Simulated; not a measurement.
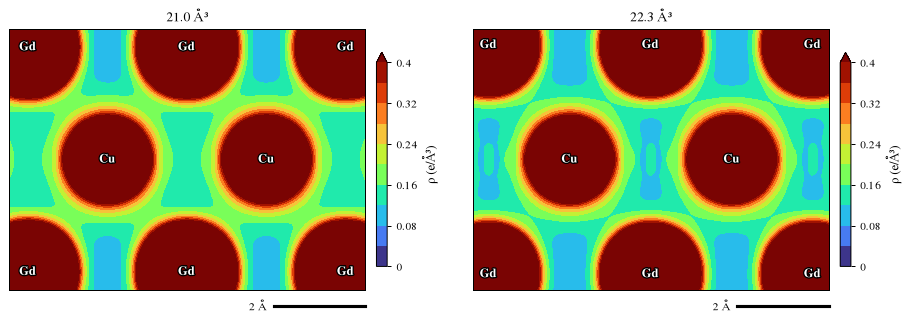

GdCu. The valence pseudo-density of cells scaled evenly to different volumes (given per atom above each panel), on the (011) plane of each (indices in the axes of the cell below), at one length scale and on one colour scale.

Spin-polarised.

Computed with Kohn-Sham DFT of a periodic cell, PBE, built-in PAW.

In a PAW calculation such maps are meaningful between the atoms, not at the nuclei.

The largest cell:

```xyz
2
Lattice="3.5481 0.0000 0.0000 0.0000 3.5481 0.0000 0.0000 0.0000 3.5481" Properties=species:S:1:pos:R:3 pbc="T T T"
Gd    1.7740    1.7740    1.7740
Cu    0.0000    0.0000    0.0000
```

| volume (Å³/atom) | Gd–Cu contact in the plane (Å) | ρ at its midpoint (e/Å³) | pressure (GPa) | largest moment (μB) | 
| --- | --- | --- | --- | --- |
| 21.04 | 3.012 | 0.175 | 1.9 | 6.98 | 
| 21.90 | 3.053 | ? | ? | ? | 
| 22.33 | 3.073 | 0.159 | −1.9 | 6.99 | 

> What values belong in the row with question marks?

Over the known rows ln ρ falls by 1.57 per Å of Gd–Cu distance (the line through the two), which gives 0.164 e/Å³ at 3.053 Å; the calculation gives 0.165 e/Å³. For the pressure, a straight line in volume between the neighbouring rows gives −0.6 GPa; the calculation gives −0.8. For the largest moment, a straight line in volume between the neighbouring rows gives 6.99 μB; the calculation gives 6.99.

Cost: 3 timed runs behind this (PBE single point; inputs of 2 atoms) took 5.1 to 7.6 s of wall time each, on 2 threads of Intel Xeon Platinum 8488C (Sapphire Rapids). Launch command: `dft run input.yaml --threads 2 --pin off --max-ram 5120MiB --backend cpu --events-out ev --progress --plain --runs-dir out`. The hosts were shared with other jobs. The program was a development build.
